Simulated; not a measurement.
# Cu2O: O vacancy, part 2 of 3

A defect calculation: O vacancy in Cu2O, supercell of 24 sites, in the charges +2, +1, 0, -1.

DFT PBE, scalar-relativistic, plane waves, PAW. Earlier steps stand in the parts before.

### 9 The output, continued: O vacancy (site a), charge +1, atoms relaxed at the host's cell

The COD entry's cell or inner coordinates are ideal or old and differ from later refinements, so a difference from it is no clean test against experiment.

Output, continued (excerpt; [...] marks lines left out):

```text
SCF iter   4: F=—  HF=-109974.702527 eV  |F-HF|=—  |Δ(HF+E_count)|=   1.88e-5  Δρ=2.13e-5 (↑2.10e-5 ↓2.13e-5)  dr2=1.56e-5  dr2_m=5.91e-8  M=0.000 μB ∫|m|=0.000 μB  β_m=0.51  ethr=7.95e-8  ⟨swp⟩=2.0  Hψ=2084  notcnv=0  defer=230
[...]
relax step   2: F+E_penalty+E_count = -109974.70233970 eV  Δ(F+E_penalty+E_count) = -2.157e-3 eV  max|allowed force component| = 2.654e-2 eV/Å  Δτ_max = 0.0033 Å  (9 SCF iters, accepted)
[...]
  F Makov-Payne    = -109974.391296  (F + E_corr1; no measured alignment; for a localised charge, not one spread in a band: unchecked)
  no potential alignment in this run, which stands beside a crystal: run the host's input off dft write-host-input, and read the two finished runs by dft place-levels (neither reads a slab, a wire or a sheet, whose cell leaves a vacuum)
--- Band table (eV; the first three rows and the last of 8) ---
[...]
```

### 10 More of the same log: O vacancy (site a), charge +1, atoms relaxed at the host's cell

Output, continued (excerpt; [...] marks lines left out):

```text
[...]
--- Relaxed structure (3 steps of the walk, 3 accepted, 0 SCFs on fresh bases) ---
  F+E_penalty+E_count = -109974.70385749 eV   max|allowed force component| = 5.669e-3 eV/Å
  atoms:
    - { symbol: Cu, position: [0.4941419720969994, -0.005858027903000607, 0.24132779158379417] }
    - { symbol: Cu, position: [0.0, 0.5000000000000001, 0.29273128742925103] }
    - { symbol: Cu, position: [0.0, 0.005858027903000662, 0.7471858194867949] }
[...]
    10     Cu     18.6293    -0.0000
    11     Cu     18.3852     0.0000
    12     Cu     18.6293    -0.0000
    13     Cu     18.3852     0.0000
    14     Cu     18.3852     0.0000
    15     Cu     18.3852     0.0000
    16      O      6.9057     0.0000
    17      O      6.9057     0.0000
    18      O      6.9057     0.0000
    19      O      6.9235     0.0000
    20      O      6.9235     0.0000
    21      O      6.9235     0.0000
    22      O      6.9235     0.0000
  spilling = 0.004201 (of n_electrons = 345.000000)
```

Wall time 2.2 min (4 threads of Arm Neoverse V1, shared host); peak memory 1.7 GiB.

Step by step:

```csv
step,energy from step 1 (eV/cell),largest force component (eV/Å)
1,0.0000,0.0431
2,-0.0022,0.0265
3,-0.0037,0.0057
```

Step 1 is the start.

The largest move, 0.01 Å, is shared by several atoms, Cu6 among them.

For the maps the cell is shifted so that the defect's site lies at its middle.

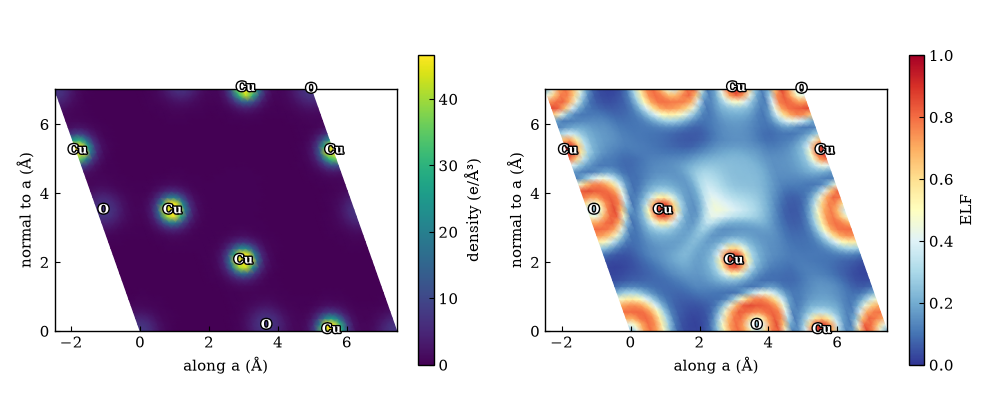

Density (left) and ELF (right) in a lattice plane of the grid's cell (edges 7.44 and 7.44 Å, at 0.500 of the third edge), which holds Cu and O. Only atoms in the plane are labelled; the density scale stops at 46.59 e/Å³. Both are smooth fields of the valence electrons: close to the nuclei they are not physical.

Outside the cores ELF peaks at 0.86 in the shell around O, 0.6 Å from O; 0.46 between the atoms, 1.5 Å from Cu.

### 11 Charge +1 again, with another moment

From the relaxed positions the run starts again with a total moment of 3 μB; the lower of the two states is kept.

The input, input.yaml:

```yaml
crystal:
  lattice:
    - [-4.2982410664, 4.2982410664, 4.2982410664]
    - [4.2982410664, 4.2982410664, -4.2982410664]
    - [-4.2982410664, -4.2982410664, -4.2982410664]
  atoms:
    - { symbol: Cu, position: [0.4941419721, -0.0058580279, 0.2413277916] }
    - { symbol: Cu, position: [0.0, 0.5, 0.2927312874], spin: 0.75 }
    - { symbol: Cu, position: [0.0, 0.0058580279, 0.7471858195] }
    - { symbol: Cu, position: [0.5058580279, 0.5, 0.7471858195] }
    - { symbol: Cu, position: [0.7413277916, -0.0058580279, -0.0058580279] }
    - { symbol: Cu, position: [0.2471858195, 0.5, 0.0058580279] }
    - { symbol: Cu, position: [0.2471858195, 0.0058580279, 0.5] }
    - { symbol: Cu, position: [0.7927312874, 0.5, 0.5], spin: 0.75 }
    - { symbol: Cu, position: [0.4941419721, 0.2413277916, -0.0058580279] }
    - { symbol: Cu, position: [0.0, 0.7471858195, 0.0058580279] }
    - { symbol: Cu, position: [0.0, 0.2927312874, 0.5], spin: 0.75 }
    - { symbol: Cu, position: [0.5058580279, 0.7471858195, 0.5] }
    - { symbol: Cu, position: [0.2072687126, 0.7072687126, 0.7072687126], spin: 0.75 }
    - { symbol: Cu, position: [0.7528141805, 0.2528141805, 0.7586722084] }
    - { symbol: Cu, position: [0.7528141805, 0.7586722084, 0.2528141805] }
    - { symbol: Cu, position: [0.2586722084, 0.2528141805, 0.2528141805] }
    - { symbol: O, position: [0.5, 0.0, 0.5] }
    - { symbol: O, position: [0.5, 0.5, 1.0] }
    - { symbol: O, position: [0.0, 0.0, 1.0] }
    - { symbol: O, position: [0.4757836553, -0.0242163447, -0.0242163447] }
    - { symbol: O, position: [0.0, 0.5, 0.0242163447] }
    - { symbol: O, position: [0.0, 0.0242163447, 0.5] }
    - { symbol: O, position: [0.5242163447, 0.5, 0.5] }
  host:
    lattice:
      - [4.2982410664, 0.0, 0.0]
      - [0.0, 4.2982410664, 0.0]
      - [0.0, 0.0, 4.2982410664]
    atoms:
      - { symbol: Cu, position: [0.25, 0.25, 0.25] }
      - { symbol: Cu, position: [0.25, 0.75, 0.75] }
      - { symbol: Cu, position: [0.75, 0.75, 0.25] }
      - { symbol: Cu, position: [0.75, 0.25, 0.75] }
      - { symbol: O, position: [0.0, 0.0, 0.0] }
      - { symbol: O, position: [0.5, 0.5, 0.5] }
total_charge: 1
basis:
  ecutwfc: 420
  xc_grid: 2
kpoints:
  mp_grid: { grid: [3, 3, 3], shift: [0.0, 0.0, 0.0] }
hamiltonian:
  xc: pbe
scf:
  occupations: { method: gaussian, width: 0.02 }
output:
  forces: true
  stress: false
  eigenvalues: true
  populations: true
  charged_corrections:
    defect_position: [0.0, 0.5, 0.5]
    epsilon: [[9.7516, 0.0, 0.0], [0.0, 9.7516, 0.0], [0.0, 0.0, 9.7516]]
  write_density: true
  write_potential: true
  elf: true
  volumetric_format: npy
magnetization:
  spin_polarized: true
relax:
  adjacent_minimum: "off"
  f_tol: 0.025
  max_steps: 45
```

On the command line:

```sh
$ dft run input.yaml --threads 4 --pin off --max-ram 10240MiB --backend cpu --events-out ev --progress --plain --runs-dir out
```

Output (excerpt; [...] marks lines left out):

```text
Warning: RAYON_NUM_THREADS=4 ignored (pool sized by the plan → 4); use --threads N
[...]
[... 4 set-up lines as earlier in the session ...]
[...]
Crystal: 23 atoms, lattice volume = 317.638 Å³
Basis set: ecut = 420 eV, 6339 PW (Γ), exchange–correlation on 100×100×100 points (8 copies of the dense FFT grid, shifted against one another)
[...]
WARN: the starting moments were not kept: the SCF closed with an absolute magnetisation of 9.2e-4 μB, where they sum to 3 μB in size (4 sites). That is at most 0.1 of that sum. Measured as dr2_m measures the in/out step, that magnetisation stands 1.1e-7 eV from none, at or under the [...]
Free energy (F): -109974.703858 eV
[...]
E sigma→0 (E₀):  -109974.702564 eV
Entropy (-TS):   -0.002588 eV (-0.113 meV/atom)
Fermi energy:    9.802956 eV
[...]
--- Forces (eV/Å), atoms counted from 1 ---
  atom   1  Cu     0.00024829    -0.00063878     0.00024829
  atom   2  Cu     0.00347797     0.00347797     0.00347797
  atom   3  Cu     0.00024829     0.00024829    -0.00063878
  atom   4  Cu    -0.00063878     0.00024829     0.00024829
  atom   5  Cu     0.00024829    -0.00024829     0.00063878
  atom   6  Cu    -0.00063878    -0.00024829    -0.00024829
  atom   7  Cu     0.00024829     0.00063878    -0.00024829
  atom   8  Cu     0.00347797    -0.00347797    -0.00347797
[...]
```

### 12 The log goes on: O vacancy (site a), charge +1, atoms relaxed at the host's cell, started again with a moment of 3 muB

The log, continued (excerpt; [...] marks lines left out):

```text
  atom  11  Cu    -0.00347797    -0.00347797     0.00347797
  atom  12  Cu    -0.00024829     0.00063878     0.00024829
  atom  13  Cu    -0.00347797     0.00347797    -0.00347797
  atom  14  Cu    -0.00024829    -0.00063878    -0.00024829
  atom  15  Cu     0.00063878     0.00024829    -0.00024829
  atom  16  Cu    -0.00024829     0.00024829     0.00063878
  atom  17  O     -0.00000000    -0.00000000    -0.00000000
[...]
    10     Cu     18.6293     0.0000
    11     Cu     18.3852     0.0000
    12     Cu     18.6293     0.0000
    13     Cu     18.3852     0.0000
    14     Cu     18.3852     0.0000
    15     Cu     18.3852     0.0000
    16      O      6.9057     0.0000
    17      O      6.9057     0.0000
    18      O      6.9057     0.0000
    19      O      6.9235     0.0000
    20      O      6.9235     0.0000
    21      O      6.9235     0.0000
    22      O      6.9235     0.0000
  spilling = 0.004201 (of n_electrons = 345.000000)
```

It took 2 min on 4 threads of Arm Neoverse V1, shared host; peak memory 1.7 GiB.

The steps of the relaxation:

```csv
step,energy from step 1 (eV/cell),largest force component (eV/Å)
1,0.0000,0.0057
2,0.0000,0.0057
```

Step 1 is the start. Step 2 solves the same geometry again.

For the maps the cell is shifted so that the defect's site lies at its middle.

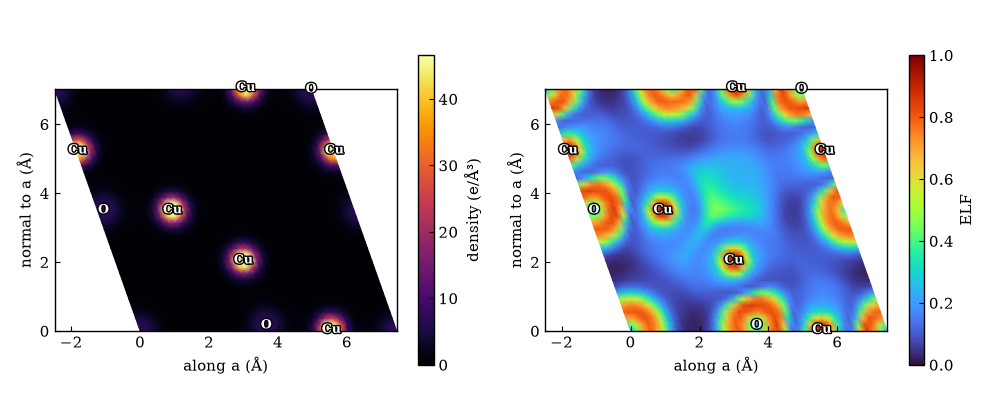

Density (left) and ELF (right) in a lattice plane of the grid's cell (edges 7.44 and 7.44 Å, at 0.500 of the third edge), which holds Cu and O. Only atoms in the plane are labelled; the density scale stops at 46.59 e/Å³. Both are smooth fields of the valence electrons: close to the nuclei they are not physical.

Outside the cores ELF peaks at 0.86 in the shell around O, 0.6 Å from O; 0.46 between the atoms, 1.5 Å from Cu.

Both starts end within 3 meV of each other, with 0.00 and 0.00 μB.

### 13 Charge state +2

The start comes from the relaxed geometry of the nearest charge.

Edit input.yaml of step 11 so:

```diff
@@ -7,3 +7,3 @@
     - { symbol: Cu, position: [0.4941419721, -0.0058580279, 0.2413277916] }
-    - { symbol: Cu, position: [0.0, 0.5, 0.2927312874], spin: 0.75 }
+    - { symbol: Cu, position: [0.0, 0.5, 0.2927312874] }
     - { symbol: Cu, position: [0.0, 0.0058580279, 0.7471858195] }
@@ -13,8 +13,8 @@
     - { symbol: Cu, position: [0.2471858195, 0.0058580279, 0.5] }
-    - { symbol: Cu, position: [0.7927312874, 0.5, 0.5], spin: 0.75 }
+    - { symbol: Cu, position: [0.7927312874, 0.5, 0.5] }
     - { symbol: Cu, position: [0.4941419721, 0.2413277916, -0.0058580279] }
     - { symbol: Cu, position: [0.0, 0.7471858195, 0.0058580279] }
-    - { symbol: Cu, position: [0.0, 0.2927312874, 0.5], spin: 0.75 }
+    - { symbol: Cu, position: [0.0, 0.2927312874, 0.5] }
     - { symbol: Cu, position: [0.5058580279, 0.7471858195, 0.5] }
-    - { symbol: Cu, position: [0.2072687126, 0.7072687126, 0.7072687126], spin: 0.75 }
+    - { symbol: Cu, position: [0.2072687126, 0.7072687126, 0.7072687126] }
     - { symbol: Cu, position: [0.7528141805, 0.2528141805, 0.7586722084] }
@@ -41,3 +41,3 @@
       - { symbol: O, position: [0.5, 0.5, 0.5] }
-total_charge: 1
+total_charge: 2
 basis:
@@ -55,3 +55,2 @@
   eigenvalues: true
-  populations: true
   charged_corrections:
@@ -63,4 +62,2 @@
   volumetric_format: npy
-magnetization:
-  spin_polarized: true
 relax:
```

On the command line:

```sh
$ dft run input.yaml --threads 4 --pin off --max-ram 10240MiB --backend cpu --events-out ev --progress --plain --runs-dir out
```

Output (excerpt; [...] marks lines left out):

```text
Warning: RAYON_NUM_THREADS=4 ignored (pool sized by the plan → 4); use --threads N
[...]
[... 4 set-up lines as earlier in the session ...]
[...]
Crystal: 23 atoms, lattice volume = 317.638 Å³
[...]
--- Charged-cell corrections in eV (Makov–Payne, q = +2.000 e, ε = 9.752) ---
  F (periodic)     = -109984.410340  (uncorrected; the corrections below are reported, never added to it)
[...]
  F Makov-Payne    = -109983.160095  (F + E_corr1; no measured alignment; for a localised charge, not one spread in a band: unchecked)
  no potential alignment in this run, which stands beside a crystal: run the host's input off dft write-host-input, and read the two finished runs by dft place-levels (neither reads a slab, a wire or a sheet, whose cell leaves a vacuum)
--- Band table (eV) ---
```

### 14 The log goes on: O vacancy (site a), charge +2, atoms relaxed at the host's cell

The log, continued:

```text
[... 4 lines left out ...]
--- Relaxed structure (3 steps of the walk, 3 accepted, 0 SCFs on fresh bases) ---
  F+E_penalty+E_count = -109984.41033956 eV   max|allowed force component| = 1.096e-2 eV/Å
  atoms:
    - { symbol: Cu, position: [0.4920461811354558, -0.007953818864544215, 0.24001384180700291] }
    - { symbol: Cu, position: [0.0, 0.5, 0.2919508912632525] }
    - { symbol: Cu, position: [0.0, 0.007953818864544271, 0.7479676606715471] }
    - { symbol: Cu, position: [0.5079538188645443, 0.49999999999999994, 0.7479676606715471] }
    - { symbol: Cu, position: [0.7400138418070028, -0.007953818864544271, -0.007953818864544271] }
    - { symbol: Cu, position: [0.24796766067154705, 0.5, 0.007953818864544215] }
    - { symbol: Cu, position: [0.2479676606715471, 0.007953818864544215, 0.5] }
    - { symbol: Cu, position: [0.7919508912632525, 0.5, 0.5] }
    - { symbol: Cu, position: [0.4920461811354558, 0.24001384180700291, -0.007953818864544215] }
    - { symbol: Cu, position: [0.0, 0.7479676606715471, 0.007953818864544271] }
    - { symbol: Cu, position: [0.0, 0.2919508912632525, 0.5] }
    - { symbol: Cu, position: [0.5079538188645443, 0.7479676606715471, 0.5] }
    - { symbol: Cu, position: [0.20804910873674745, 0.7080491087367475, 0.7080491087367475] }
    - { symbol: Cu, position: [0.752032339328453, 0.25203233932845287, 0.7599861581929972] }
    - { symbol: Cu, position: [0.7520323393284529, 0.7599861581929972, 0.25203233932845287] }
    - { symbol: Cu, position: [0.2599861581929971, 0.25203233932845287, 0.25203233932845287] }
    - { symbol: O, position: [0.5, -3.56430638784544e-20, 0.5] }
    - { symbol: O, position: [0.5, 0.5, 1.0] }
    - { symbol: O, position: [0.0, 0.0, 1.0] }
    - { symbol: O, position: [0.47577556938841375, -0.024224430611586273, -0.024224430611586273] }
    - { symbol: O, position: [0.0, 0.5, 0.024224430611586273] }
    - { symbol: O, position: [0.0, 0.024224430611586273, 0.5] }
    - { symbol: O, position: [0.5242244306115863, 0.5, 0.5] }
```

It took 52 s on 4 threads of Arm Neoverse V1, shared host; peak memory 1.4 GiB.

The steps of the relaxation:

```csv
step,energy from step 1 (eV/cell),largest force component (eV/Å)
1,0.0000,0.0513
2,-0.0026,0.0332
3,-0.0047,0.0110
```

Step 1 is the start.

The largest move, 0.01 Å, is shared by several atoms, Cu6 among them.

For the maps the cell is shifted so that the defect's site lies at its middle.

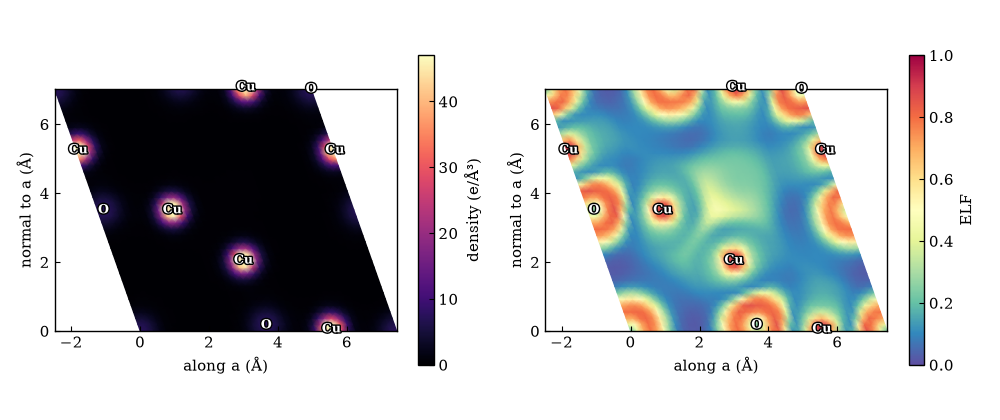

Density (left) and ELF (right) in a lattice plane of the grid's cell (edges 7.44 and 7.44 Å, at 0.500 of the third edge), which holds Cu and O. Only atoms in the plane are labelled; the density scale stops at 47.03 e/Å³. Both are smooth fields of the valence electrons: close to the nuclei they are not physical.

Maxima of ELF outside the ion cores: 0.86 in the shell around O, 0.6 Å from O; 0.47 between the atoms, 1.5 Å from Cu.

### 15 Relaxing the defect, charge -1

The start comes from the relaxed geometry of the nearest charge.

The input, input.yaml:

```yaml
crystal:
  lattice:
    - [-4.2982410664, 4.2982410664, 4.2982410664]
    - [4.2982410664, 4.2982410664, -4.2982410664]
    - [-4.2982410664, -4.2982410664, -4.2982410664]
  atoms:
    - { symbol: Cu, position: [0.4956443834, -0.0043556166, 0.2420882217] }
    - { symbol: Cu, position: [0.0, 0.5, 0.2935919783], spin: 0.25 }
    - { symbol: Cu, position: [0.0, 0.0043556166, 0.7464438382] }
    - { symbol: Cu, position: [0.5043556166, 0.5, 0.7464438382] }
    - { symbol: Cu, position: [0.7420882217, -0.0043556166, -0.0043556166] }
    - { symbol: Cu, position: [0.2464438382, 0.5, 0.0043556166] }
    - { symbol: Cu, position: [0.2464438382, 0.0043556166, 0.5] }
    - { symbol: Cu, position: [0.7935919783, 0.5, 0.5], spin: 0.25 }
    - { symbol: Cu, position: [0.4956443834, 0.2420882217, -0.0043556166] }
    - { symbol: Cu, position: [0.0, 0.7464438382, 0.0043556166] }
    - { symbol: Cu, position: [0.0, 0.2935919783, 0.5], spin: 0.25 }
    - { symbol: Cu, position: [0.5043556166, 0.7464438382, 0.5] }
    - { symbol: Cu, position: [0.2064080217, 0.7064080217, 0.7064080217], spin: 0.25 }
    - { symbol: Cu, position: [0.7535561618, 0.2535561618, 0.7579117783] }
    - { symbol: Cu, position: [0.7535561618, 0.7579117783, 0.2535561618] }
    - { symbol: Cu, position: [0.2579117783, 0.2535561618, 0.2535561618] }
    - { symbol: O, position: [0.5, 0.0, 0.5] }
    - { symbol: O, position: [0.5, 0.5, 1.0] }
    - { symbol: O, position: [0.0, 0.0, 1.0] }
    - { symbol: O, position: [0.4751980377, -0.0248019623, -0.0248019623] }
    - { symbol: O, position: [0.0, 0.5, 0.0248019623] }
    - { symbol: O, position: [0.0, 0.0248019623, 0.5] }
    - { symbol: O, position: [0.5248019623, 0.5, 0.5] }
  host:
    lattice:
      - [4.2982410664, 0.0, 0.0]
      - [0.0, 4.2982410664, 0.0]
      - [0.0, 0.0, 4.2982410664]
    atoms:
      - { symbol: Cu, position: [0.25, 0.25, 0.25] }
      - { symbol: Cu, position: [0.25, 0.75, 0.75] }
      - { symbol: Cu, position: [0.75, 0.75, 0.25] }
      - { symbol: Cu, position: [0.75, 0.25, 0.75] }
      - { symbol: O, position: [0.0, 0.0, 0.0] }
      - { symbol: O, position: [0.5, 0.5, 0.5] }
total_charge: -1
basis:
  ecutwfc: 420
  xc_grid: 2
kpoints:
  mp_grid: { grid: [3, 3, 3], shift: [0.0, 0.0, 0.0] }
hamiltonian:
  xc: pbe
scf:
  occupations: { method: gaussian, width: 0.02 }
output:
  forces: true
  stress: false
  eigenvalues: true
  populations: true
  charged_corrections:
    defect_position: [0.0, 0.5, 0.5]
    epsilon: [[9.7516, 0.0, 0.0], [0.0, 9.7516, 0.0], [0.0, 0.0, 9.7516]]
  write_density: true
  write_potential: true
  elf: true
  volumetric_format: npy
magnetization:
  spin_polarized: true
relax:
  adjacent_minimum: "off"
  f_tol: 0.025
  max_steps: 45
```

On the command line:

```sh
$ dft run input.yaml --threads 4 --pin off --max-ram 10240MiB --backend cpu --events-out ev --progress --plain --runs-dir out
```

Output (excerpt; [...] marks lines left out):

```text
Warning: RAYON_NUM_THREADS=4 ignored (pool sized by the plan → 4); use --threads N
[...]
[... 4 set-up lines as earlier in the session ...]
[...]
Crystal: 23 atoms, lattice volume = 317.638 Å³
Basis set: ecut = 420 eV, 6339 PW (Γ), exchange–correlation on 100×100×100 points (8 copies of the dense FFT grid, shifted against one another)
[...]
WARN: the starting moments were not kept: the SCF closed with an absolute magnetisation of 4.7e-4 μB, where they sum to 1 μB in size (4 sites). That is at most 0.1 of that sum. Measured as dr2_m measures the in/out step, that magnetisation stands 1.2e-8 eV from none, at or under the [...]
relax step   1: F+E_penalty+E_count = -109953.76227874 eV  Δ(F+E_penalty+E_count) = +0.000e0 eV  max|allowed force component| = 6.872e-2 eV/Å  Δτ_max = 0.0000 Å  (17 SCF iters, dr2 threshold 1.56e-5 eV, accepted)
[...]
Starting moments: Σ|m| = 1 μB on 4 of 23 sites; this step starts from the density that it was given
[...]
spin=Collinear: Resta preconditioning applied to the charge; magnetization (m = ρ↑ − ρ↓) channel mixes plain (no charge-response kernel on spin).
SCF iter   2: F=—  HF=-109953.766057 eV  |F-HF|=—  |Δ(HF+E_count)|=   6.18e-5  Δρ=2.95e-4 (↑2.95e-4 ↓1.99e-4)  dr2=2.36e-4  dr2_m=5.54e-5  M=0.000 μB ∫|m|=0.001 μB  β_m=0.37  ethr=1.97e-7  ⟨swp⟩=2.0  Hψ=2079  notcnv=0  defer=224
```

### 16 The output, continued: O vacancy (site a), charge -1, atoms relaxed at the host's cell

Output, continued (excerpt; [...] marks lines left out):

```text
SCF iter   3: F=—  HF=-109953.766047 eV  |F-HF|=—  |Δ(HF+E_count)|=   9.96e-6  Δρ=2.01e-4 (↑2.01e-4 ↓1.44e-4)  dr2=1.34e-4  dr2_m=2.24e-5  M=0.000 μB ∫|m|=0.001 μB  β_m=0.56  ethr=6.80e-8  ⟨swp⟩=2.0  Hψ=2039  notcnv=0  defer=224
[...]
relax step   2: F+E_penalty+E_count = -109953.76574925 eV  Δ(F+E_penalty+E_count) = -3.471e-3 eV  max|allowed force component| = 4.024e-2 eV/Å  Δτ_max = 0.0049 Å  (7 SCF iters, accepted)
[...]
  F Makov-Payne    = -109953.455780  (F + E_corr1; no measured alignment; for a localised charge, not one spread in a band: unchecked)
  no potential alignment in this run, which stands beside a crystal: run the host's input off dft write-host-input, and read the two finished runs by dft place-levels (neither reads a slab, a wire or a sheet, whose cell leaves a vacuum)
--- Band table (eV; the first three rows and the last of 8) ---
[...]
```

(Continued in part 3 of 3.)
